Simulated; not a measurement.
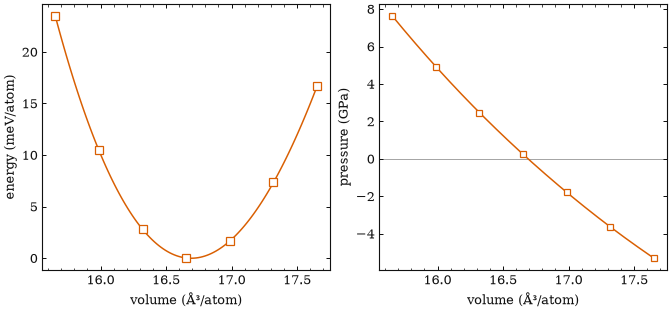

The figure shows the energy and pressure against volume for TiAl, space group P-6m2 (No. 187).

Cell as given: a = 2.867 Å, b = 2.867 Å, c = 4.678 Å, α = 90.00°, β = 90.00°, γ = 120.00°; 2 atoms.

How it was computed, with an electronic-structure code: all-electron LAPW DFT, no spin polarisation; energies at scaled volumes of the given cell, shape and fractions fixed, counted from the fit's minimum, third-order Birch-Murnaghan fit. Level: PBE.

| setting | value |
| --- | --- |
| k mesh | 11×11×6 |
| occupations | Fermi–Dirac |
| smearing width | 0.05 eV |
| potentials | all electron LAPW, scalar relativistic |
| program settings | basis error eV/atom 0.0005 |

**How stiff is the solid, and where is its volume at rest?**

A third-order Birch–Murnaghan fit gives V0 = 16.69 Å³/atom, B0 = 106 GPa and B′ = 3.8.

**Read off the course of the pressure.**

It falls from 7.64 GPa at volume 15.65 Å³/atom to −5.31 GPa at 17.65 Å³/atom, and changes sign near 16.69 Å³/atom.

Limits of the calculation: the atomic fractions, and in a volume scan the shape, are frozen while scaling, which makes layered, chain and framework solids too stiff.

Timing: the PBE equation of state behind this (2 atoms in its input) took 91 s of wall time on one thread of Arm Neoverse V2. The host was shared with other jobs. The program was a development build.
